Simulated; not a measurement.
System: WS₂, space group P-6m2 (No. 187).

Starting cell:
```xyz
3
Lattice="3.1253 0.0000 0.0000 -1.5627 2.7066 0.0000 0.0000 0.0000 16.9528" Properties=species:S:1:pos:R:3 pbc="T T T"
W     0.0000    1.8044    0.0000
S     1.5627    0.9022   15.3923
S     1.5627    0.9022    1.5605
```

Calculation: static Raman activity and infrared intensity of zone-centre phonons of an insulator with atoms at rest in the given cell, summed over the level, zero field, imaginary frequencies are negative; plane waves with PAW datasets. Level: LDA, no spin polarisation.

- wave cutoff: 420 eV
- k mesh: 12×12×2
- occupations: fixed
- pressure: 0 GPa

Describe the result: the infrared and Raman spectrum of the zone-centre phonons.

The strongest infrared line is at 360.8 cm⁻¹, and no other reaches 6 % of it. The strongest Raman line is at 360.8 cm⁻¹, followed by 421.2 (26 % of it). One level is active in both spectra, which rules out an inversion centre.

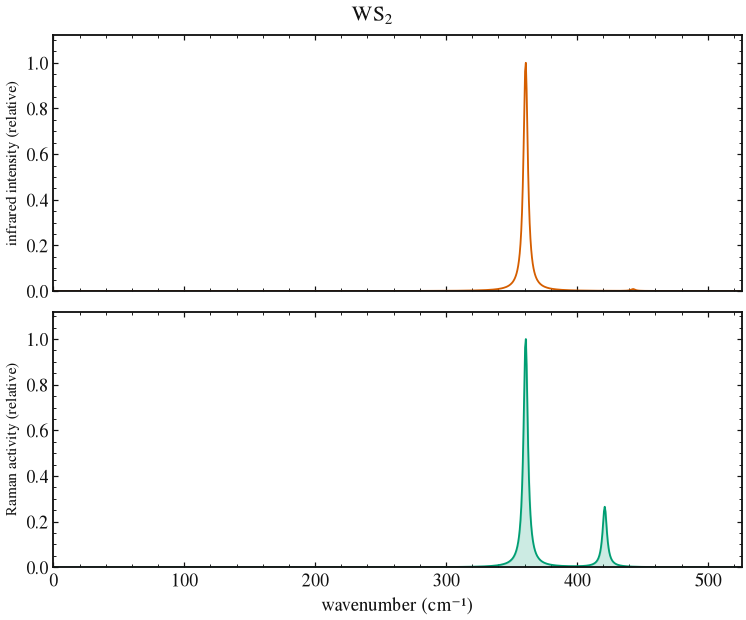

Lines are broadened by Lorentzians of 4 cm⁻¹ full width; each panel is scaled to its strongest line. These are zero-field (TO) frequencies; inactive modes don't show.

Run time: the LDA phonon run behind this took 18 min of wall time on one thread of Arm Neoverse V2, with a peak memory of 1.7 GiB. The command was `dft run input.yaml --threads 1 --pin off --max-ram 3072MiB --backend cpu --events-out ev --progress --plain --runs-dir out`. The host was shared, and the program was a development build.
